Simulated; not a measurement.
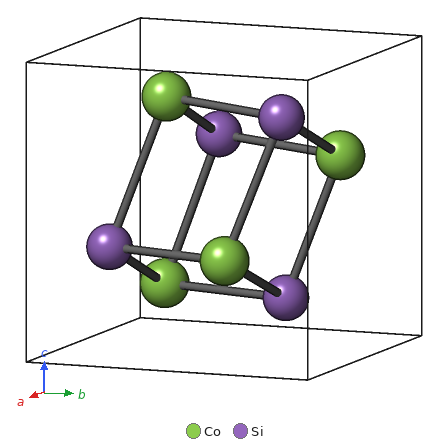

System: CoSi, space group P2_13 (No. 198). The picture shows the conventional cell.

Structure:
```xyz
8
Lattice="4.3858 0.0000 0.0000 0.0000 4.3858 0.0000 0.0000 0.0000 4.3858" Properties=species:S:1:pos:R:3 pbc="T T T"
Co    0.6388    0.6388    0.6388
Co    1.5541    3.7471    2.8317
Co    2.8317    1.5541    3.7471
Co    3.7471    2.8317    1.5541
Si    3.6987    3.6987    3.6987
Si    2.8800    0.6871    1.5058
Si    1.5058    2.8800    0.6871
Si    0.6871    1.5058    2.8800
```

Method: third-order Birch-Murnaghan fit to density functional energies at scaled volumes of the given relaxed cell, shape and atoms relaxed at each volume (as far as symmetry leaves them free); energies count from the fitted minimum; plane waves with PAW datasets, Γ-centred k mesh. Level: PBEsol, no spin polarisation.

- wave cutoff: 420 eV
- k mesh: 8×8×8
- occupations: Gaussian
- smearing width: 0.1 eV

What does the calculation give for the energy above the minimum and pressure against volume? The volume takes the values 9.913, 10.229, 10.545, 10.862, 11.178 Å³/atom.

A third-order Birch–Murnaghan fit gives V0 = 10.54 Å³/atom, B0 = 241 GPa and B′ = 4.8. The energy above the minimum is 31.9 meV/atom at volume 9.913 Å³/atom and 25.7 meV/atom at 11.178 Å³/atom; the lowest computed point is at volume 10.545 Å³/atom (0.0 meV/atom), and no other minimum shows among the points. The pressure falls from 17.20 GPa at volume 9.913 Å³/atom to −12.21 GPa at 11.178 Å³/atom, and changes sign near 10.54 Å³/atom. The solid is metallic at every point.

```csv
volume (Å³/atom),energy above the minimum (meV/atom),pressure (GPa)
9.913,31.9,17.20
10.229,7.5,7.86
10.545,0.0,-0.03
10.862,6.8,-6.67
11.178,25.7,-12.21
```

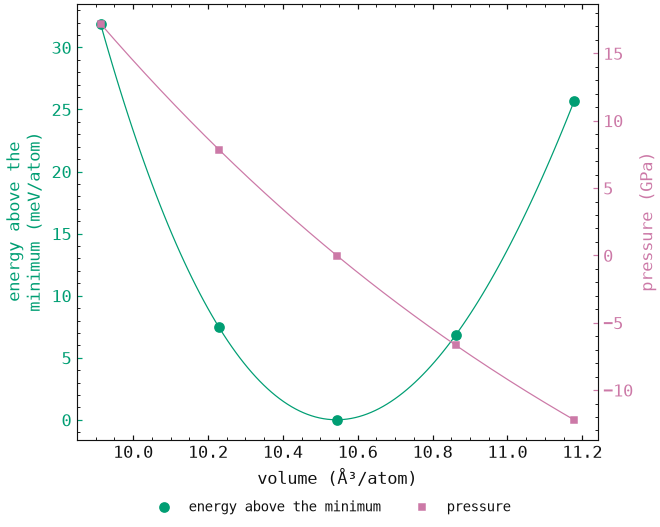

Caveats: no spin polarisation, a magnetic state may lie lower.

Wall-clock times with 8 atoms in the input, where recorded: PBEsol relaxation (4 runs), 35 to 38 s each on 2 threads of Arm Neoverse V1; PBEsol cell relaxation, 43 s on 2 threads of Intel Xeon Platinum 8488C (Sapphire Rapids). Launch command: `dft run input.yaml --threads 2 --pin off --max-ram 5120MiB --backend cpu --events-out ev --progress --plain --runs-dir out`. Each time covers all that its run computed. The hosts were shared with other jobs. The program was a development build.
